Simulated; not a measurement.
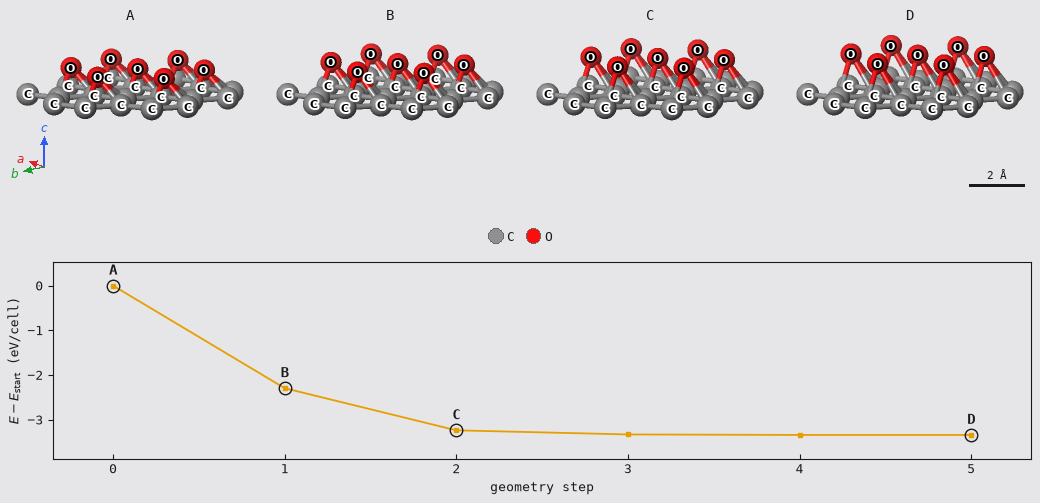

Frames of a constrained relaxation of a slab of composition C$_{8}$O (cut from the P6_3/mmc phase), marked on the history of the run. Style: ball-and-stick. Shown: the atoms within 4.2 Å of the atom that moves most (axes of the 3 × 3 repeat of the cell, outlined in the plane, without the vacuum), from a free direction.

Case: O over the place (2/4, 1/4) of the surface cell, its height relaxed. The slab is the (0 0 1) face of C with O on it. 8 atoms are held fixed.

The calculation used an electronic-structure code, DFT PBE+D3(BJ), scalar-relativistic, plane waves, PAW.

The input:
```yaml
crystal:
  lattice:
    - [2.464979667, 0.0, 0.0]
    - [-1.2324898335, 2.1347350114, 0.0]
    - [0.0, 0.0, 29.1076495408]
  atoms:
    - { symbol: C, position: [0.0, 0.0, 0.2920194646] }
    - { symbol: C, position: [0.6666666667, 0.3333333333, 0.2920194566] }
    - { symbol: C, position: [0.0, 0.0, 0.4077696707] }
    - { symbol: C, position: [0.3333333333, 0.6666666667, 0.4077696627] }
    - { symbol: C, position: [0.0, 0.0, 0.5235198769] }
    - { symbol: C, position: [0.6666666667, 0.3333333333, 0.5235198689] }
    - { symbol: C, position: [0.0, 0.0, 0.6392700831] }
    - { symbol: C, position: [0.3333333333, 0.6666666667, 0.6392700751] }
    - { symbol: O, position: [0.5, 0.25, 0.6715639994] }
basis:
  ecutwfc: 420
kpoints:
  mp_grid: { grid: [12, 12, 1] }
hamiltonian:
  xc: pbe
  dispersion: d3bj
scf:
  occupations: { method: gaussian, width: 0.1 }
output:
  forces: true
  eigenvalues: true
  write_density: true
  write_potential: true
  elf: true
  volumetric_format: npy
relax:
  adjacent_minimum: "off"
  f_tol: 0.02
  max_steps: 25
  constraints: [{ sites: [0, 1, 2, 3, 4, 5, 6, 7] }, { site: 8, fix: xy }]
efield:
  axis: 3
  dipole_correction: true
  ramp_width: 0.04
```

Command:
```bash
dft run input.yaml --threads 2 --pin off --max-ram 5120MiB --backend cpu --events-out ev --progress --plain --runs-dir out
```

### Describe the path.

The atom that moves furthest is O9 (0.51 Å along the normal (+c)). C stays in place. The cell stays as it was. Some distances before and after: C7–O9 1.422 → 1.797 Å, C8–O9 1.590 → 1.932 Å. Among the angles between lasting bonds that change: C8–C7–O9 138.6° → 126.4°, C8–C7–O9 68.0° → 72.7°. The energy falls by 3.340 eV per cell of the calculation in 5 geometry steps. Largest force component left free by the constraints: 16 eV/Å at the start, 0.0084 eV/Å at the end. From step 0 to 1: O9 moves most (0.19 Å), energy −2.295 eV per cell of the calculation. From step 1 to 2: O9 moves most (0.19 Å), energy −0.942 eV per cell of the calculation. From step 2 to 5: O9 moves most (0.12 Å), energy −0.103 eV per cell of the calculation.

Limits of the set-up: the periodic images lie only 2.5 Å apart, so the values are limited by the cell's size.

Run time: the PBE+D3(BJ) relaxation behind this (9 atoms in its input) took 1.7 min of wall time on 2 threads of Arm Neoverse V1, with a peak memory of 0.46 GiB. The host was shared, and the program was a development build.
